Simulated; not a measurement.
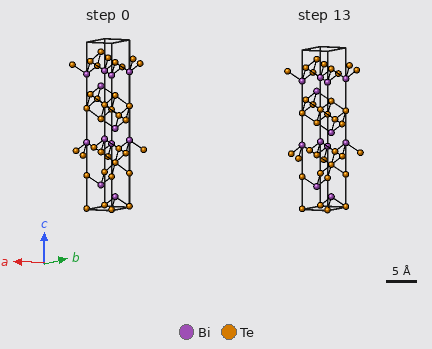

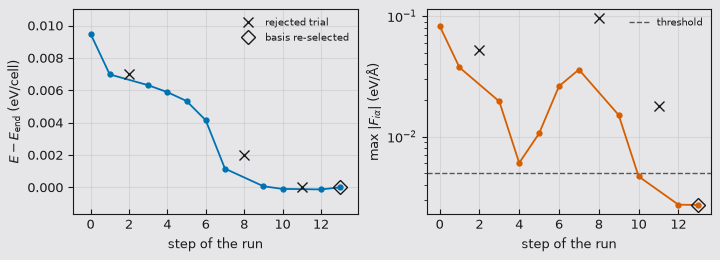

First and last geometry of a relaxation of a crystal of Bi2Te3 (set up in R3m), with the history of the run. The picture is a ball-and-stick view of the conventional cell (3 times the calculation's cell), seen from a free direction. Lengths and directions refer to the drawn axes.

Level of theory: DFT PBEsol, scalar-relativistic, plane waves, PAW. Set-up: plane-wave cutoff 420 eV; k-point mesh 12 × 12 × 12; occupations gaussian; smearing width 0.1 eV; no spin polarisation; cell and atoms relaxed; force threshold 0.005 eV/Å; at most 80 steps.

**Did the run converge, and what did it change?**

It converged. The energy falls by 9.5 meV per cell of the calculation in 9 accepted moves (13 points after the start). Largest force component: 0.083 eV/Å at the start, 0.0027 eV/Å at the end. The pressure goes from −0.05 to 0.00 GPa. The line search rejected the trial steps at points 2, 8, 11 of the run, counted from 0. At 1 point the geometry stayed and the basis and grid were re-selected for the new cell (energy shift of 0.1 meV per cell of the calculation at most each time). The largest moves relative to the cell, 0.086 Å, are those of Bi atoms. Largest moves by element: Bi 0.086 Å, Te 0.058 Å. The volume changes by −0.6 %, with a = b 4.390 → 4.484 Å (+2.1 %), c 29.119 → 27.731 Å (−4.8 %). Among the contacts that change: Bi–Te 3.099 → 3.177 Å, Te–Te 3.216 → 3.168 Å. Among the angles between lasting bonds that change: Te–Te–Te 86.1° → 90.1°, Te–Te–Te 93.9° → 89.9°, Bi–Te–Te 177.1° → 179.8°. The space group, which depends on the tolerance, stays R-3m (No. 166).
